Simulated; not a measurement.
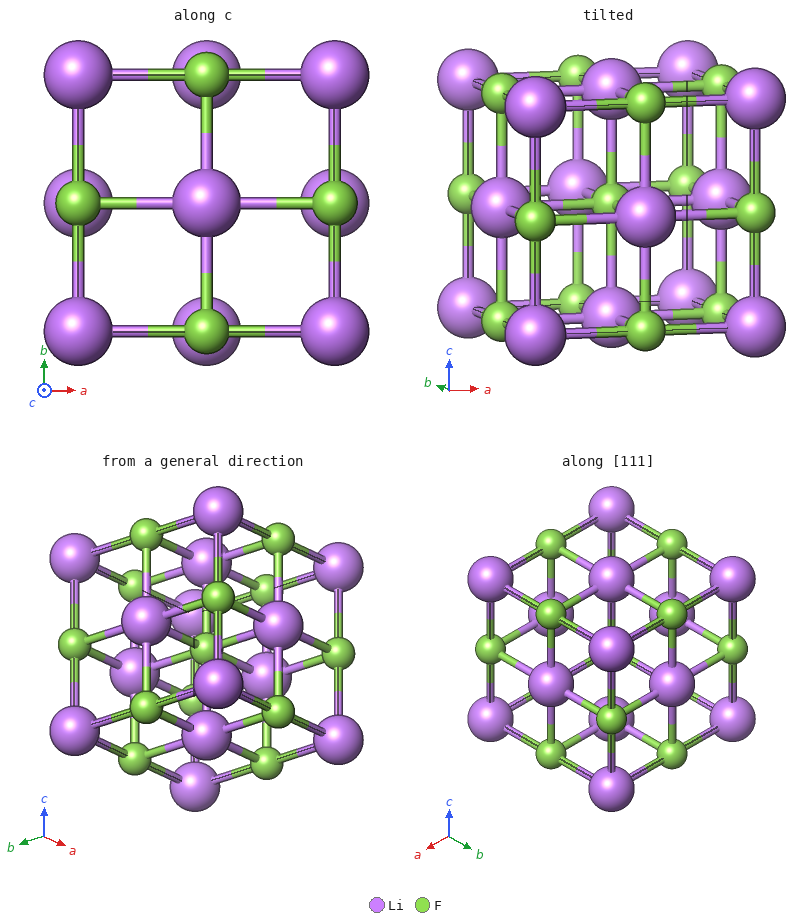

Structure drawing (ball-and-stick), viewed along the c axis, slightly off an axis, from a general direction and along [111]. Thin lines show the conventional unit cell, with boundary atoms drawn in all their periodic places.

Bonds shown: F–Li up to 2.41 Å (cut-off distances).

### Read off the composition.

LiF. The cell holds 4 Li, 4 F, counting shared atoms by their share.

### Which Bravais lattice does it have?

Face-centred cubic.

### What is the Hermann-Mauguin symbol of the space group?

Fm-3m (No. 225), with Li on 4a and F on 4b.

### Is the bonded network molecular, chain-like, layered or three-dimensional?

The bonds build a three-dimensional framework.

The structure comes from a structure listed in the Materials Project. Earlier steps of the study may have refined or changed the cell and positions. It went into a calculation with the program.

The PBE single point behind this (2 atoms in its input) took 1.8 s of wall time on one thread (processor not recorded). Command: `dft run input.yaml --threads 1 --pin off --max-ram 1331MiB --backend cpu --events-out ev --progress --plain --runs-dir out`. The program was a development build.
